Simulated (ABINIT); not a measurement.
**Si: geometry relaxation (part 2 of 2)**

Si (2 atoms in the cell); Kohn-Sham DFT of a periodic cell, PBE, PseudoDojo NC SR PBE v0.4.1 standard, no spin polarisation (ABINIT 10.8.3); cutoff 380.96 eV, 6×6×6 k-mesh, fermi-dirac of 0.05 eV. The structure derives from a Materials Project entry.

**The program's output, continued**
```
 Cartesian coordinates (xcart) [bohr]
  5.15066552132334E+00  5.15066552132334E+00  5.15066552132334E+00
  7.72599828198501E+00  7.72599828198501E+00  7.72599828198501E+00
 Reduced coordinates (xred)
  5.00000000000000E-01  5.00000000000000E-01  5.00000000000000E-01
  7.50000000000000E-01  7.50000000000000E-01  7.50000000000000E-01
 Cartesian forces (fcart) [Ha/bohr]; max,rms= 6.38155E-32 6.38155E-32 (free atoms)
  6.38154511259428E-32 -6.38154511259428E-32  6.38154511259428E-32
 -6.38154511259428E-32  6.38154511259428E-32 -6.38154511259428E-32
 Gradient of E wrt nuclear positions in reduced coordinates (gred)
  1.56553802586212E-47 -6.57384087684177E-31  1.56553802586212E-47
 -1.56553802586212E-47  6.57384087684177E-31 -1.56553802586212E-47
 Scale of Primitive Cell (acell) [bohr]
  7.28414103550295E+00  7.28414103550295E+00  7.28414103550295E+00
 Real space primitive translations (rprimd) [bohr]
  0.00000000000000E+00  5.15066552132334E+00  5.15066552132334E+00
  5.15066552132334E+00  0.00000000000000E+00  5.15066552132334E+00
  5.15066552132334E+00  5.15066552132334E+00  0.00000000000000E+00
 Unitary Cell Volume (ucvol) [Bohr^3]=  2.73287671422564E+02
 Angles (23,13,12)= [degrees]
  6.00000000000000E+01  6.00000000000000E+01  6.00000000000000E+01
 Lengths [Bohr]
  7.28414103550295E+00  7.28414103550295E+00  7.28414103550295E+00
 Stress tensor in cartesian coordinates (strten) [Ha/bohr^3]
 -3.29420536595440E-05  0.00000000000000E+00  0.00000000000000E+00
  0.00000000000000E+00 -3.29420536595432E-05  0.00000000000000E+00
  0.00000000000000E+00  0.00000000000000E+00 -3.29420536595432E-05
 Total energy (etotal) [Ha]= -8.46149257861366E+00

 Difference of energy with previous step (new-old):
           Absolute (Ha)=-4.46438E-05
           Relative     =-5.27613E-06

--- Iteration: ( 3/50) Internal Cycle: (1/1)
--------------------------------------------------------------------------------

---SELF-CONSISTENT-FIELD CONVERGENCE--------------------------------------------

--- !BeginCycle
iteration_state: {dtset: 1, itime: 3, icycle: 1, }
solver: {iscf: 7, nstep: 80, nline: 4, wfoptalg: 0, }
tolerances: {tolvrs: 1.00E-12, }
...

     iter   Etot(hartree)      deltaE(h)  residm     vres2
 ETOT  1  -8.4615250704835    -8.462E+00 1.557E-06 6.925E-02
 ETOT  2  -8.4615397117092    -1.464E-05 7.208E-07 5.872E-03
 ETOT  3  -8.4615406450756    -9.334E-07 2.372E-07 1.438E-04
 ETOT  4  -8.4615406578107    -1.274E-08 4.796E-07 6.797E-07
 ETOT  5  -8.4615406578438    -3.314E-11 5.843E-08 3.991E-09
 ETOT  6  -8.4615406578439    -1.563E-13 9.015E-08 6.778E-11
 ETOT  7  -8.4615406578440    -1.066E-14 2.140E-08 2.966E-13

 At SCF step    7       vres2   =  2.97E-13 < tolvrs=  1.00E-12 =>converged.

 Cartesian components of stress tensor (hartree/bohr^3)
  sigma(1 1)= -6.29704758E-07  sigma(3 2)=  0.00000000E+00
  sigma(2 2)= -6.29704758E-07  sigma(3 1)=  0.00000000E+00
  sigma(3 3)= -6.29704758E-07  sigma(2 1)=  0.00000000E+00

--- !ResultsGS
iteration_state: {dtset: 1, itime: 3, icycle: 1, }
comment   : Summary of ground state results
lattice_vectors:
- [  0.0000000,   5.1687453,   5.1687453, ]
- [  5.1687453,   0.0000000,   5.1687453, ]
- [  5.1687453,   5.1687453,   0.0000000, ]
lattice_lengths: [   7.30971,    7.30971,    7.30971, ]
lattice_angles: [ 60.000,  60.000,  60.000, ] # degrees, (23, 13, 12)
lattice_volume:   2.7617565E+02
convergence: {deltae: -1.066E-14, res2:  2.966E-13, residm:  2.140E-08, diffor: null, }
etotal    :  -8.46154066E+00
entropy   :   0.00000000E+00
fermie    :   1.65827553E-01
cartesian_stress_tensor: # hartree/bohr^3
- [ -6.29704758E-07,   0.00000000E+00,   0.00000000E+00, ]
- [  0.00000000E+00,  -6.29704758E-07,   0.00000000E+00, ]
- [  0.00000000E+00,   0.00000000E+00,  -6.29704758E-07, ]
pressure_GPa:   1.8527E-02
xred      :
- [  5.0000E-01,   5.0000E-01,   5.0000E-01, Si]
- [  7.5000E-01,   7.5000E-01,   7.5000E-01, Si]
cartesian_forces: # hartree/bohr
- [ -6.10485421E-31,   1.01747570E-31,   7.12232991E-31, ]
- [  6.10485421E-31,  -1.01747570E-31,  -7.12232991E-31, ]
force_length_stats: {min:   9.43568149E-31, max:   9.43568149E-31, mean:   9.43568149E-31, }
...

 Integrated electronic density in atomic spheres:
 ------------------------------------------------
 Atom  Sphere_radius  Integrated_density
    1        2.00000          1.78010287
    2        2.00000          1.77377123

---OUTPUT-----------------------------------------------------------------------

 Cartesian coordinates (xcart) [bohr]
  5.16874525136256E+00  5.16874525136256E+00  5.16874525136256E+00
  7.75311787704385E+00  7.75311787704385E+00  7.75311787704385E+00
 Reduced coordinates (xred)
  5.00000000000000E-01  5.00000000000000E-01  5.00000000000000E-01
  7.50000000000000E-01  7.50000000000000E-01  7.50000000000000E-01
 Cartesian forces (fcart) [Ha/bohr]; max,rms= 7.12233E-31 5.44769E-31 (free atoms)
 -6.10485421012425E-31  1.01747570168737E-31  7.12232991181162E-31
  6.10485421012425E-31 -1.01747570168737E-31 -7.12232991181162E-31
 Gradient of E wrt nuclear positions in reduced coordinates (gred)
 -4.20725816117873E-30 -5.25907270147342E-31  2.62953635073671E-30
  4.20725816117873E-30  5.25907270147341E-31 -2.62953635073671E-30
 Scale of Primitive Cell (acell) [bohr]
  7.30970963492847E+00  7.30970963492847E+00  7.30970963492847E+00
 Real space primitive translations (rprimd) [bohr]
  0.00000000000000E+00  5.16874525136256E+00  5.16874525136256E+00
  5.16874525136256E+00  0.00000000000000E+00  5.16874525136256E+00
  5.16874525136256E+00  5.16874525136256E+00  0.00000000000000E+00
 Unitary Cell Volume (ucvol) [Bohr^3]=  2.76175646528624E+02
 Angles (23,13,12)= [degrees]
  6.00000000000000E+01  6.00000000000000E+01  6.00000000000000E+01
 Lengths [Bohr]
  7.30970963492847E+00  7.30970963492847E+00  7.30970963492847E+00
 Stress tensor in cartesian coordinates (strten) [Ha/bohr^3]
 -6.29704758056421E-07  0.00000000000000E+00  0.00000000000000E+00
  0.00000000000000E+00 -6.29704758056421E-07  0.00000000000000E+00
  0.00000000000000E+00  0.00000000000000E+00 -6.29704758056421E-07
 Total energy (etotal) [Ha]= -8.46154065784396E+00

 Difference of energy with previous step (new-old):
           Absolute (Ha)=-4.80792E-05
           Relative     =-5.68211E-06

--- Iteration: ( 4/50) Internal Cycle: (1/1)
--------------------------------------------------------------------------------

---SELF-CONSISTENT-FIELD CONVERGENCE--------------------------------------------

--- !BeginCycle
iteration_state: {dtset: 1, itime: 4, icycle: 1, }
solver: {iscf: 7, nstep: 80, nline: 4, wfoptalg: 0, }
tolerances: {tolvrs: 1.00E-12, }
...

     iter   Etot(hartree)      deltaE(h)  residm     vres2
 ETOT  1  -8.4615406700180    -8.462E+00 9.394E-09 2.677E-05
 ETOT  2  -8.4615406756692    -5.651E-09 3.353E-09 2.281E-06
 ETOT  3  -8.4615406760319    -3.627E-10 6.074E-09 5.562E-08
 ETOT  4  -8.4615406760368    -4.919E-12 1.155E-09 2.654E-10
 ETOT  5  -8.4615406760369    -3.553E-14 2.232E-09 1.592E-12
 ETOT  6  -8.4615406760369    -7.105E-15 4.338E-10 2.682E-14

 At SCF step    6       vres2   =  2.68E-14 < tolvrs=  1.00E-12 =>converged.

 Cartesian components of stress tensor (hartree/bohr^3)
  sigma(1 1)= -7.97555699E-09  sigma(3 2)=  0.00000000E+00
  sigma(2 2)= -7.97555700E-09  sigma(3 1)=  0.00000000E+00
  sigma(3 3)= -7.97555699E-09  sigma(2 1)=  0.00000000E+00

--- !ResultsGS
iteration_state: {dtset: 1, itime: 4, icycle: 1, }
comment   : Summary of ground state results
lattice_vectors:
- [  0.0000000,   5.1691014,   5.1691014, ]
- [  5.1691014,   0.0000000,   5.1691014, ]
- [  5.1691014,   5.1691014,   0.0000000, ]
lattice_lengths: [   7.31021,    7.31021,    7.31021, ]
lattice_angles: [ 60.000,  60.000,  60.000, ] # degrees, (23, 13, 12)
lattice_volume:   2.7623274E+02
convergence: {deltae: -7.105E-15, res2:  2.682E-14, residm:  4.338E-10, diffor: null, }
etotal    :  -8.46154068E+00
entropy   :   0.00000000E+00
fermie    :   1.65769635E-01
cartesian_stress_tensor: # hartree/bohr^3
- [ -7.97555699E-09,   0.00000000E+00,   0.00000000E+00, ]
- [  0.00000000E+00,  -7.97555700E-09,   0.00000000E+00, ]
- [  0.00000000E+00,   0.00000000E+00,  -7.97555699E-09, ]
pressure_GPa:   2.3465E-04
xred      :
- [  5.0000E-01,   5.0000E-01,   5.0000E-01, Si]
- [  7.5000E-01,   7.5000E-01,   7.5000E-01, Si]
cartesian_forces: # hartree/bohr
- [ -0.00000000E+00,  -0.00000000E+00,  -0.00000000E+00, ]
- [ -0.00000000E+00,  -0.00000000E+00,  -0.00000000E+00, ]
force_length_stats: {min:   0.00000000E+00, max:   0.00000000E+00, mean:   0.00000000E+00, }
...

 Integrated electronic density in atomic spheres:
 ------------------------------------------------
 Atom  Sphere_radius  Integrated_density
    1        2.00000          1.78028494
    2        2.00000          1.77395360

---OUTPUT-----------------------------------------------------------------------

 Cartesian coordinates (xcart) [bohr]
  5.16910138678638E+00  5.16910138678638E+00  5.16910138678638E+00
  7.75365208017957E+00  7.75365208017957E+00  7.75365208017957E+00
 Reduced coordinates (xred)
  5.00000000000000E-01  5.00000000000000E-01  5.00000000000000E-01
  7.50000000000000E-01  7.50000000000000E-01  7.50000000000000E-01
 Cartesian forces (fcart) [Ha/bohr]; max,rms= 0.00000E+00 0.00000E+00 (free atoms)
 -0.00000000000000E+00 -0.00000000000000E+00 -0.00000000000000E+00
 -0.00000000000000E+00 -0.00000000000000E+00 -0.00000000000000E+00
 Gradient of E wrt nuclear positions in reduced coordinates (gred)
  0.00000000000000E+00  0.00000000000000E+00  0.00000000000000E+00
  0.00000000000000E+00  0.00000000000000E+00  0.00000000000000E+00
 Scale of Primitive Cell (acell) [bohr]
  7.31021328647487E+00  7.31021328647487E+00  7.31021328647487E+00
 Real space primitive translations (rprimd) [bohr]
  0.00000000000000E+00  5.16910138678638E+00  5.16910138678638E+00
  5.16910138678638E+00  0.00000000000000E+00  5.16910138678638E+00
  5.16910138678638E+00  5.16910138678638E+00  0.00000000000000E+00
 Unitary Cell Volume (ucvol) [Bohr^3]=  2.76232737391023E+02
 Angles (23,13,12)= [degrees]
  6.00000000000000E+01  6.00000000000000E+01  6.00000000000000E+01
 Lengths [Bohr]
  7.31021328647487E+00  7.31021328647487E+00  7.31021328647487E+00
 Stress tensor in cartesian coordinates (strten) [Ha/bohr^3]
 -7.97555699478050E-09  0.00000000000000E+00  0.00000000000000E+00
  0.00000000000000E+00 -7.97555699521418E-09  0.00000000000000E+00
  0.00000000000000E+00  0.00000000000000E+00 -7.97555699391314E-09
 Total energy (etotal) [Ha]= -8.46154067603686E+00

 Difference of energy with previous step (new-old):
           Absolute (Ha)=-1.81929E-08
           Relative     =-2.15007E-09

 At Broyd/MD step   4, gradients are converged :
  max grad (force/stress) = 7.9756E-07 < tolmxf= 2.0000E-05 ha/bohr (free atoms)

================================================================================

 ----iterations are completed or convergence reached----

 Mean square residual over all n,k,spin=   53.596E-13; max=  43.378E-11
 reduced coordinates (array xred) for    2 atoms
       0.500000000000      0.500000000000      0.500000000000
       0.750000000000      0.750000000000      0.750000000000
 rms dE/dt=  0.0000E+00; max dE/dt=  0.0000E+00; dE/dt below (all hartree)
    1       0.000000000000      0.000000000000      0.000000000000
    2       0.000000000000      0.000000000000      0.000000000000

 cartesian coordinates (angstrom) at end:
    1      2.73537065287874     2.73537065287874     2.73537065287874
    2      4.10305597931811     4.10305597931811     4.10305597931811

 cartesian forces (hartree/bohr) at end:
    1     -0.00000000000000    -0.00000000000000    -0.00000000000000
    2     -0.00000000000000    -0.00000000000000    -0.00000000000000
 frms,max,avg= 0.0000000E+00 0.0000000E+00   0.000E+00  0.000E+00  0.000E+00 h/b

 cartesian forces (eV/Angstrom) at end:
    1     -0.00000000000000    -0.00000000000000    -0.00000000000000
    2     -0.00000000000000    -0.00000000000000    -0.00000000000000
 frms,max,avg= 0.0000000E+00 0.0000000E+00   0.000E+00  0.000E+00  0.000E+00 e/A
 length scales=  7.310213286475  7.310213286475  7.310213286475 bohr
              =  3.868398275418  3.868398275418  3.868398275418 angstroms
 Fermi (or HOMO) energy (hartree) =   0.16577   Average Vxc (hartree)=  -0.33818
 Eigenvalues (hartree) for nkpt=  16  k points:
 kpt#   1, nband=  8, wtk=  0.00463, kpt=  0.0000  0.0000  0.0000 (reduced coord)
  -0.28104    0.15323    0.15323    0.15323    0.24676    0.24676    0.24676    0.26686
      occupation numbers for kpt#   1
   2.00000    1.99783    1.99783    1.99783    0.00000    0.00000    0.00000    0.00000
 prteigrs : prtvol=0 or 1, do not print more k-points.

--- !EnergyTerms
iteration_state     : {dtset: 1, itime: 4, icycle: 1, }
comment             : Components of total free energy in Hartree
kinetic             :  3.04473571531096E+00
hartree             :  5.59414023540358E-01
xc                  : -3.08054044566968E+00
Ewald energy        : -8.33691992641033E+00
psp_core            :  5.41179337318086E-01
local_psp           : -2.33645026964611E+00
non_local_psp       :  1.14704183508676E+00
internal            : -8.46153973046995E+00
'-kT*entropy'       : -9.45566906137254E-07
total_energy        : -8.46154067603686E+00
total_energy_eV     : -2.30250251571718E+02
band_energy         : -2.45257832736814E-01
...

 Cartesian components of stress tensor (hartree/bohr^3)
  sigma(1 1)= -7.97555699E-09  sigma(3 2)=  0.00000000E+00
  sigma(2 2)= -7.97555700E-09  sigma(3 1)=  0.00000000E+00
  sigma(3 3)= -7.97555699E-09  sigma(2 1)=  0.00000000E+00

-Cartesian components of stress tensor (GPa)         [Pressure=  2.3465E-04 GPa]
- sigma(1 1)= -2.34648988E-04  sigma(3 2)=  0.00000000E+00
- sigma(2 2)= -2.34648988E-04  sigma(3 1)=  0.00000000E+00
- sigma(3 3)= -2.34648988E-04  sigma(2 1)=  0.00000000E+00

== END DATASET(S) ==============================================================
================================================================================

 -outvars: echo values of variables after computation  --------
            acell      7.3102132865E+00  7.3102132865E+00  7.3102132865E+00 Bohr
           etotal     -8.4615406760E+00
            fcart     -0.0000000000E+00 -0.0000000000E+00 -0.0000000000E+00
                      -0.0000000000E+00 -0.0000000000E+00 -0.0000000000E+00
            rprim      0.0000000000E+00  7.0710678119E-01  7.0710678119E-01
                       7.0710678119E-01  0.0000000000E+00  7.0710678119E-01
                       7.0710678119E-01  7.0710678119E-01  0.0000000000E+00
           strten     -7.9755569948E-09 -7.9755569952E-09 -7.9755569939E-09
                       0.0000000000E+00  0.0000000000E+00  0.0000000000E+00
           xangst      2.7353706529E+00  2.7353706529E+00  2.7353706529E+00
                       4.1030559793E+00  4.1030559793E+00  4.1030559793E+00
             xred      5.0000000000E-01  5.0000000000E-01  5.0000000000E-01
                       7.5000000000E-01  7.5000000000E-01  7.5000000000E-01
 Calculation completed.
```

**Trajectory as extended XYZ (Å, eV, eV/Å), 4 frames, from step=0 to step=3**
```
2
Lattice="0.0000 2.7219 2.7219 2.7219 0.0000 2.7219 2.7219 2.7219 0.0000" Properties=species:S:1:pos:R:3:forces:R:3 step=0 energy=-230.24773
Si    2.7219    2.7219    2.7219    0.0000   0.0000   0.0000
Si    4.0828    4.0828    4.0828    0.0000   0.0000   0.0000
2
Lattice="0.0000 2.7256 2.7256 2.7256 0.0000 2.7256 2.7256 2.7256 0.0000" Properties=species:S:1:pos:R:3:forces:R:3 step=1 energy=-230.24894
Si    2.7256    2.7256    2.7256    0.0000   0.0000   0.0000
Si    4.0884    4.0884    4.0884    0.0000   0.0000   0.0000
2
Lattice="0.0000 2.7352 2.7352 2.7352 0.0000 2.7352 2.7352 2.7352 0.0000" Properties=species:S:1:pos:R:3:forces:R:3 step=2 energy=-230.25025
Si    2.7352    2.7352    2.7352    0.0000   0.0000   0.0000
Si    4.1028    4.1028    4.1028    0.0000   0.0000   0.0000
2
Lattice="0.0000 2.7354 2.7354 2.7354 0.0000 2.7354 2.7354 2.7354 0.0000" Properties=species:S:1:pos:R:3:forces:R:3 step=3 energy=-230.25025
Si    2.7354    2.7354    2.7354    0.0000   0.0000   0.0000
Si    4.1031    4.1031    4.1031    0.0000   0.0000   0.0000
```

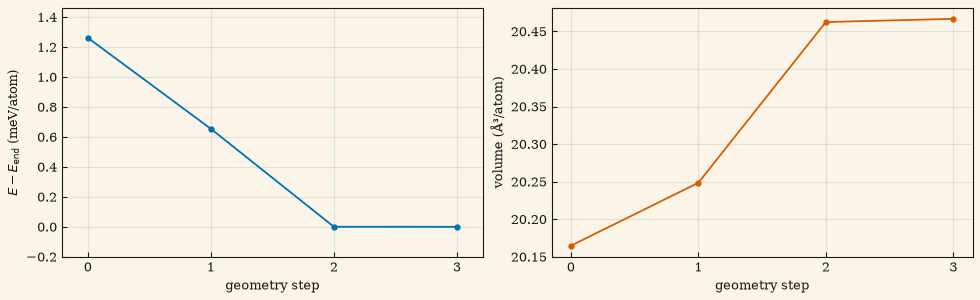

Progress of the relaxation, step by step (steps are counted from 0). The atoms keep their places relative to the cell (all moves are under 0.005 Å). The volume changes by +1.5 %, with a = b = c 5.444 → 5.471 Å (+0.5 %). Among the contacts that change: Si1–Si2 2.357 → 2.369 Å. The space group stays Fd-3m (No. 227). After 3 geometry steps the energy has fallen by 1.3 meV per atom. All forces vanish by symmetry, so only the cell relaxes. (Atoms are counted from 1 in the order of the input.)

This output came from the following input.

**Input file**
```
# Pseudopotentials
pp_dirpath "./"
pseudos "Si.upf"

# Structure
acell 3.8492788627 3.8492788627 3.8492788627 Angstrom
rprim
     0.0000000000     0.7071067812     0.7071067812
     0.7071067812     0.0000000000     0.7071067812
     0.7071067812     0.7071067812     0.0000000000
ntypat 1
znucl 14
natom 2
typat 1 1
chkprim 0
chksymtnons 0
tolsym 1.0e-6
xred
            1/2            1/2            1/2
            3/4            3/4            3/4

# Plane-wave basis
ecut 14.0
ecutsm 0.5

# k points
kptopt 1
ngkpt 6 6 6
nshiftk 1
shiftk 0.0 0.0 0.0

# Exchange and correlation
ixc 11

# Bands and occupations
nband 8
occopt 3
tsmear 0.05 eV

# SCF cycle
nstep 80
tolvrs 1.0e-12

# Output
iomode 3
prteig 0
prtebands 0
prtwf 0
prtden 0

# Relaxation
ionmov 22
optcell 2
ntime 50
tolmxf 2.0e-5
dilatmx 1.08
```

Run as:
```bash
abinit run.abi > log 2>&1
```

**Key numbers**

```tsv
quantity	value
outcome	converged
space group (tolerance 0.01 Å)	Fd-3m (227)
electrons treated	8
free energy	−230.2503 eV
Fermi energy	4.511 eV
gap on the k-point mesh	0.75 eV
pressure	0.00 GPa
final volume	40.93 Å³
largest force (length of the vector) at the end	under 0.001 eV/Å
final cell	a = 3.868 Å, b = 3.868 Å, c = 3.868 Å, α = 60.00°, β = 60.00°, γ = 60.00°
hardware	1 thread of Intel Xeon @ 2.90GHz (Ice Lake), 16 GiB of memory available, shared host
```
